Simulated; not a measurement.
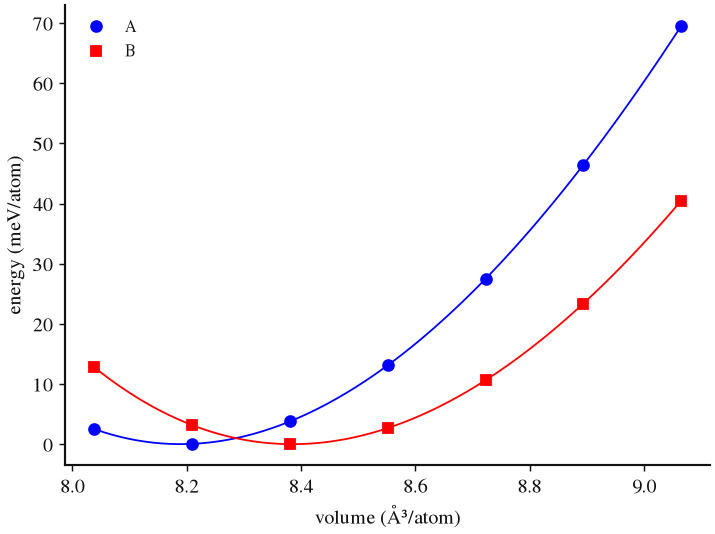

The figure compares two calculations of the energy against volume, each curve from its own zero. The first is for TiB₂, space group P6/mmm (No. 191).

The cell holds 3 atoms.

Method: plane-wave DFT, no spin polarisation; energies at scaled volumes of the given cell, shape and fractions fixed, counted from the fit's minimum, third-order Birch-Murnaghan fit. Level: LDA.

```json
{"setting": "k mesh", "value": "10×10×8"}
{"setting": "occupations", "value": "Fermi–Dirac"}
{"setting": "smearing width", "value": "0.05 eV"}
{"setting": "potentials", "value": "built-in PAW"}
{"setting": "wave cutoff", "value": "420 eV"}
{"setting": "density cutoff", "value": "1680 eV"}
```

In the second, the level changes from LDA to PBEsol.

Q: Which of A and B is the second calculation, and what did the change do?

A: B. The equilibrium volume rises from 8.19 to 8.38 Å³/atom (+2.3 %) and the bulk modulus falls from 280 to 267 GPa (−4.6 %).

For both, limits of the calculation: the atomic fractions, and in a volume scan the shape, are frozen while scaling, which makes layered, chain and framework solids too stiff.

V0 and the bulk modulus come from third-order Birch–Murnaghan fits.

Wall time of the runs with 3 atoms in the input: LDA single point (7 runs), 1 to 1.5 s each; PBEsol single point (7 runs), 1.3 to 1.7 s each; LDA equation of state, 8.5 s; PBEsol equation of state, 10 s. They ran on 2 threads of Intel Xeon at 2.7 GHz. The times give a sense of scale, and aren't a controlled comparison. The hosts were shared, so the times are rough. The program was a development build.
